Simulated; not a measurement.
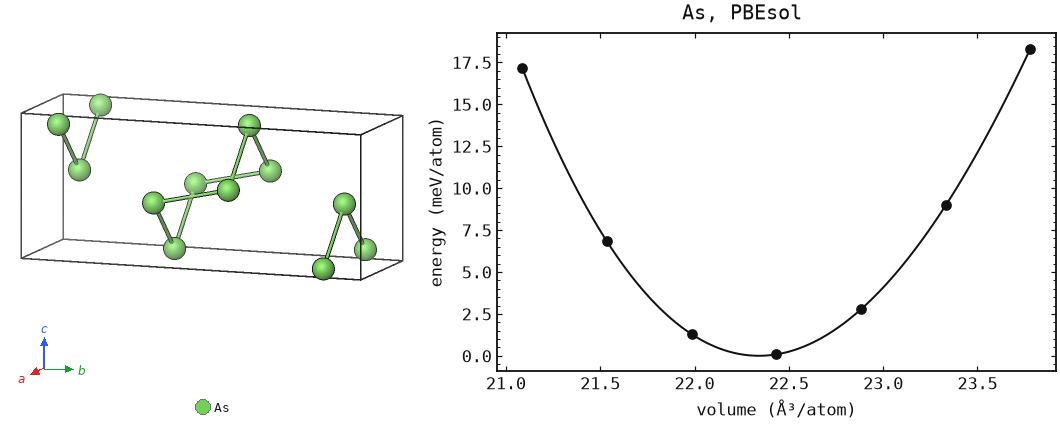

The picture above shows the energy against volume for As, space group Cmce (No. 64). The conventional cell is drawn beside the plot.

Structure:
```cif
data_structure
_symmetry_space_group_name_H-M 'P 1'
_symmetry_Int_Tables_number 1
_cell_length_a 5.7949
_cell_length_b 5.7949
_cell_length_c 4.4700
_cell_angle_alpha 90.000
_cell_angle_beta 90.000
_cell_angle_gamma 143.286
_cell_volume 89.74
loop_
_atom_site_label
_atom_site_type_symbol
_atom_site_fract_x
_atom_site_fract_y
_atom_site_fract_z
_atom_site_occupancy
As1 As 0.39000 0.61000 0.56000 1
As2 As 0.89000 0.11000 0.94000 1
As3 As 0.61000 0.39000 0.44000 1
As4 As 0.11000 0.89000 0.06000 1
```

Calculation: all-electron LAPW DFT, no spin polarisation; energies at scaled volumes of the given cell, shape and fractions fixed, counted from the fit's minimum, third-order Birch-Murnaghan fit. Level: PBEsol.

k mesh 8×8×6; occupations Fermi–Dirac; smearing width 0.05 eV; potentials all electron LAPW, scalar relativistic; program settings basis error eV/atom 0.001.

### Give the fitted equation-of-state parameters.

A third-order Birch–Murnaghan fit gives V0 = 22.34 Å³/atom, B0 = 70.6 GPa and B′ = 4.2.

Keep in mind: the atomic fractions, and in a volume scan the shape, are frozen while scaling, which makes layered, chain and framework solids too stiff.

The computed values:

```tsv
volume (Å³/atom)	energy (meV/atom)
21.09	17.14
21.54	6.82
21.99	1.29
22.43	0.08
22.88	2.77
23.33	8.97
23.78	18.30
```

Run time: a run of the PBEsol equation of state behind this (4 atoms in its input) took 6.3 min of wall time on 2 threads of Arm Neoverse V2. The host was shared, so the time is rough. The program was a development build.
